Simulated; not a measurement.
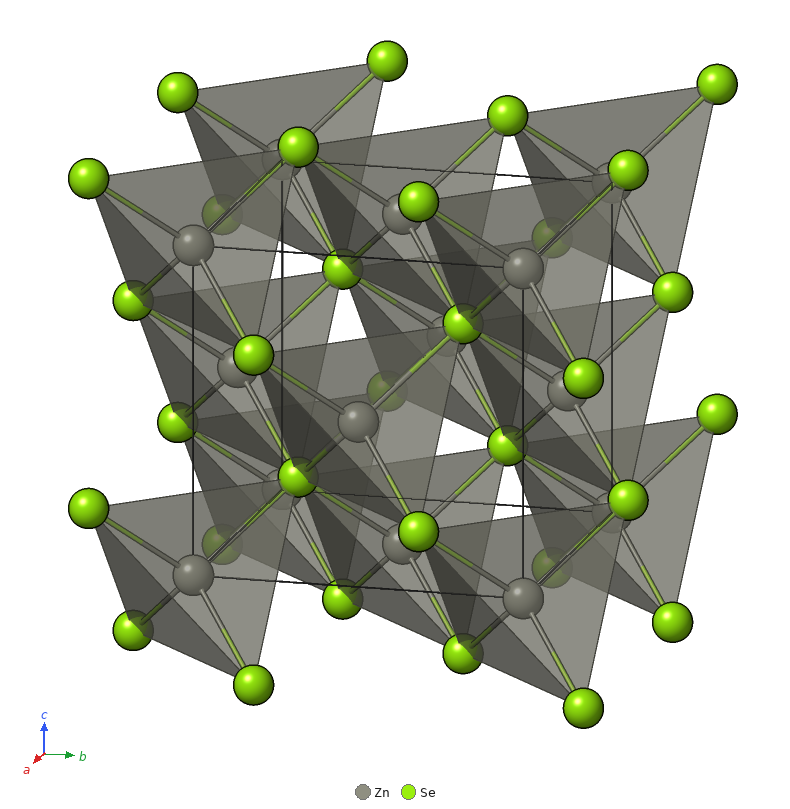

View slightly off an axis, drawn as a polyhedral model. Thin lines show the conventional unit cell, with boundary atoms drawn in all their periodic places. Some atoms of the next cells are drawn as well.

ZnSe, zinc blende (sphalerite type), space group F-43m (No. 216), a = 5.665 Å, b = 5.665 Å, c = 5.665 Å, α = 90.00°, β = 90.00°, γ = 90.00°. The model was built from a structure as deposited in the Crystallography Open Database. Earlier steps of the study may have refined or changed the cell and positions. A calculation with the program used it as input.

This one geometry was computed with an electronic-structure code (DFT, plane waves, PAW) at six levels of theory: r2SCANh, dielectric-dependent PBE0 (fraction 1/eps_inf of PBE), HSE06, PBE0, PBE and LC-wPBE. It was relaxed beforehand with r2SCAN.

**Which level gives the highest pressure at this volume, and what does that say about its equilibrium volume?**

Highest: PBE (2.2 GPa), which points to the largest equilibrium volume. Lowest, with the smallest volume: LC-wPBE (-2.3 GPa). Levels within 0.5 GPa of each other can't be told apart.

**How does the band gap change with the level of theory?**

PBE: a gap of 1.29 eV, direct; dielectric-dependent PBE0 (fraction 1/eps_inf of PBE): a gap of 2.24 eV, direct; HSE06: a gap of 2.42 eV, direct; r2SCANh: a gap of 2.48 eV, direct; PBE0: a gap of 3.05 eV, direct; LC-wPBE: a gap of 6.95 eV, direct.

**Collect the results in a table.**

| level | cutoff (eV) | k-mesh of the run's cell | gap (eV) | pressure (GPa) |
| --- | --- | --- | --- | --- |
| r2SCANh | 500 | 6×6×6 | 2.48 | 0.0 |
| dielectric-dependent PBE0 (fraction 1/eps_inf of PBE) | 420 | 6×6×6 | 2.24 | 1.5 |
| HSE06 | 420 | 6×6×6 | 2.42 | 1.2 |
| PBE0 | 420 | 6×6×6 | 3.05 | 1.1 |
| PBE | 420 | 8×8×8 | 1.29 | 2.2 |
| LC-wPBE | 420 | 6×6×6 | 6.95 | -2.3 |

Gaps are taken on the k-mesh or band path of each run.

Run times: 6 timed runs behind this (inputs of 2 atoms) took 4.6 s to 2.4 min of wall time each (median 2.1 min), on 2 threads of Arm Neoverse N1. Of these: PBE band structure, 4.6 s; LC-wPBE single point, 67 s; PBE0 single point, 2.1 min; HSE06 single point, 2.1 min; r2SCANh single point, 2.4 min. Launch command: `dft run input.yaml --threads 2 --pin off --max-ram 2211MiB --backend cpu --events-out ev --progress --plain --runs-dir out`. This isn't a like-for-like benchmark. The hosts were shared with other jobs. The program was a development build.
